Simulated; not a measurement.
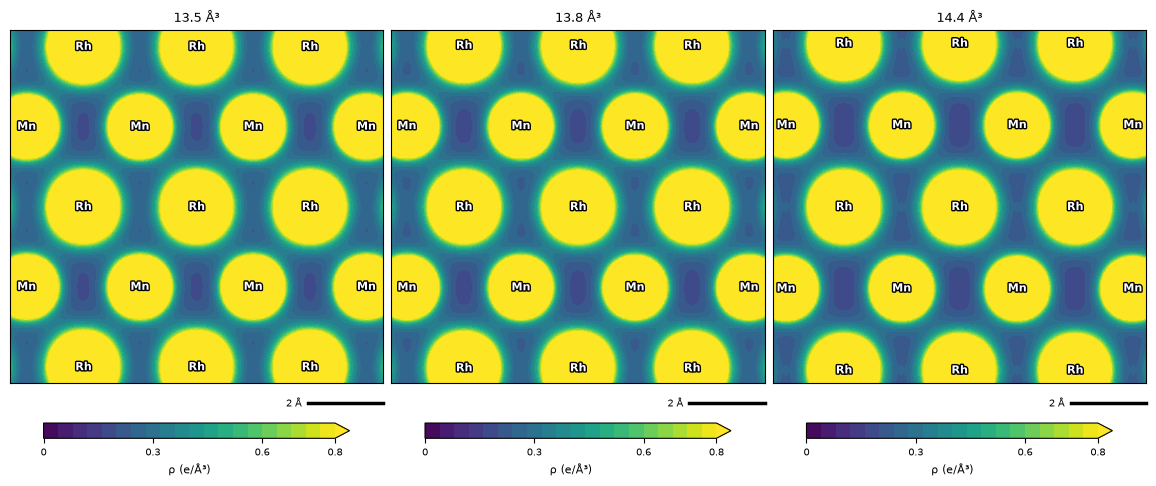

MnRh. The valence charge density (pseudo) of cells scaled evenly to different volumes (given per atom above each panel), on the (011) plane of each (indices in the axes of the cell below), at one length scale and on one colour scale.

Spin-polarised.

Theory: Kohn-Sham DFT of a periodic cell, LDA, built-in PAW.

The largest cell:

```
Rh Mn
1.0
     3.06416    0.00000    0.00000
     0.00000    3.06416    0.00000
     0.00000    0.00000    3.06416
Rh Mn
1 1
Direct
  0.50000 0.50000 0.50000
  0.00000 0.00000 0.00000
```

| volume (Å³/atom) | Mn–Rh contact in the plane (Å) | ρ at its midpoint (e/Å³) | pressure (GPa) | largest moment (μB) | 
| --- | --- | --- | --- | --- |
| 13.54 | 2.601 | 0.354 | −10.0 | 3.31 | 
| 13.82 | 2.618 | 0.343 | −13.4 | 3.35 | 
| 14.10 | 2.636 | ? | ? | ? | 
| 14.38 | 2.654 | 0.323 | −19.2 | 3.43 | 

Q: Estimate the missing row, and compare with the calculation.

A: Over the known rows ln ρ falls by 1.72 per Å of Mn–Rh distance (a least-squares line), which gives 0.333 e/Å³ at 2.636 Å; the calculation gives 0.332 e/Å³. For the pressure, a straight line in volume between the neighbouring rows gives −16.3 GPa; the calculation gives −16.5. For the largest moment, a straight line in volume between the neighbouring rows gives 3.39 μB; the calculation gives 3.39.

Cost: 4 timed runs behind this (LDA single point; inputs of 2 atoms) took 4.6 to 5.9 s of wall time each, on one thread of Intel Xeon at 2.3 GHz. Launch command: `dft run input.yaml --threads 1 --pin off --max-ram 3584MiB --backend cpu --events-out ev --progress --plain --runs-dir out`. The hosts were shared with other jobs. The program was a development build.
